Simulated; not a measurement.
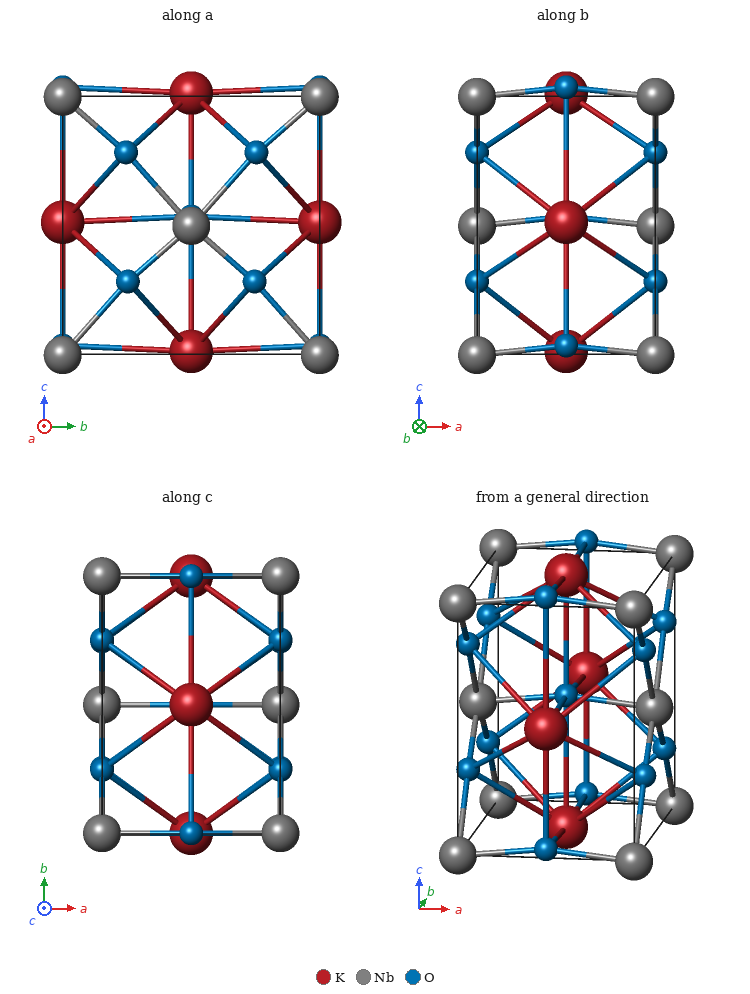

Crystal structure, ball-and-stick style, seen along the a axis, along the b axis, along the c axis and from a general direction. The lines enclose the conventional unit cell; boundary atoms appear with their images.

Cell constants: a = 3.966 Å, b = 5.715 Å, c = 5.742 Å, α = 90.00°, β = 90.00°, γ = 90.00°.

What ratio of elements does the structure have?

Answer. KNbO₃. The cell holds 2 K, 2 Nb, 6 O, counting shared atoms by their share.

What kind of lattice is this?

Answer. Base-centred orthorhombic.

What is the Hermann-Mauguin symbol of the space group?

Answer. Amm2 (No. 38), with K on 2b, Nb on 2a, O on 2b and O on 4d.

What extended units do the bonds make?

Answer. The bonds build a three-dimensional framework.

The structure comes from a structure as deposited in the Crystallography Open Database. Earlier steps of the study may have refined or changed the cell and positions. It was run through an electronic-structure code as a DFT input.
